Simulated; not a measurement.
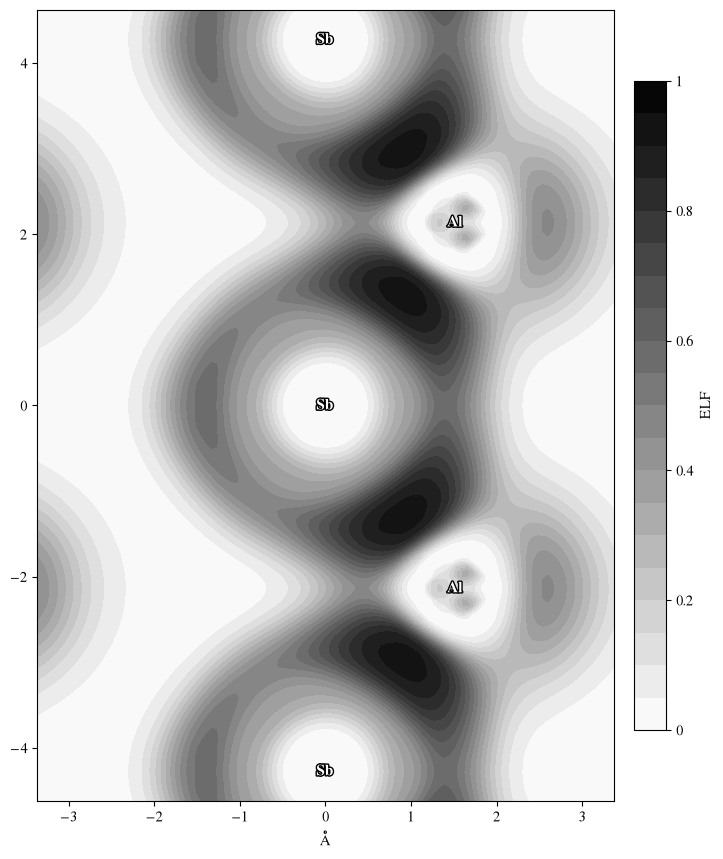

The picture shows: AlSb. Electron localisation function on the (101) plane of the conventional cell.

Space group F-43m; computed pressure about 4 GPa in this cell.

The calculation used an electronic-structure code Kohn-Sham DFT of a periodic cell, r2SCAN, spin-orbit coupling, built-in PAW.

```cif
data_structure
_symmetry_space_group_name_H-M 'P 1'
_symmetry_Int_Tables_number 1
_cell_length_a 6.0432
_cell_length_b 6.0432
_cell_length_c 6.0432
_cell_angle_alpha 90.000
_cell_angle_beta 90.000
_cell_angle_gamma 90.000
_cell_volume 220.70
loop_
_atom_site_label
_atom_site_type_symbol
_atom_site_fract_x
_atom_site_fract_y
_atom_site_fract_z
_atom_site_occupancy
Sb1 Sb 0.50000 0.50000 0.00000 1
Sb2 Sb 0.00000 0.50000 0.50000 1
Sb3 Sb 0.00000 0.00000 0.00000 1
Sb4 Sb 0.50000 0.00000 0.50000 1
Al1 Al 0.25000 0.75000 0.25000 1
Al2 Al 0.75000 0.75000 0.75000 1
Al3 Al 0.75000 0.25000 0.25000 1
Al4 Al 0.25000 0.25000 0.75000 1
```

### Interpret the plot.

The plane passes through Sb and Al nuclei.
Al–Sb (2.62 Å): the ELF peaks at about 0.90 between the atoms: localised, covalent bonding.

### Does the calculation give a band gap?

It is gapped, with a Kohn–Sham gap of 1.2 eV on the k-point mesh, an upper bound to the gap of this method.

Run time: the r2SCAN single point with spin-orbit coupling behind this (2 atoms in its input) took 29 s on 2 threads of Arm Neoverse N1, with a peak memory of 0.62 GiB. The command was `dft run input.yaml --threads 2 --pin off --max-ram 5120MiB --backend cpu --events-out ev --progress --plain --runs-dir out`. The host was shared, and the program was a development build.
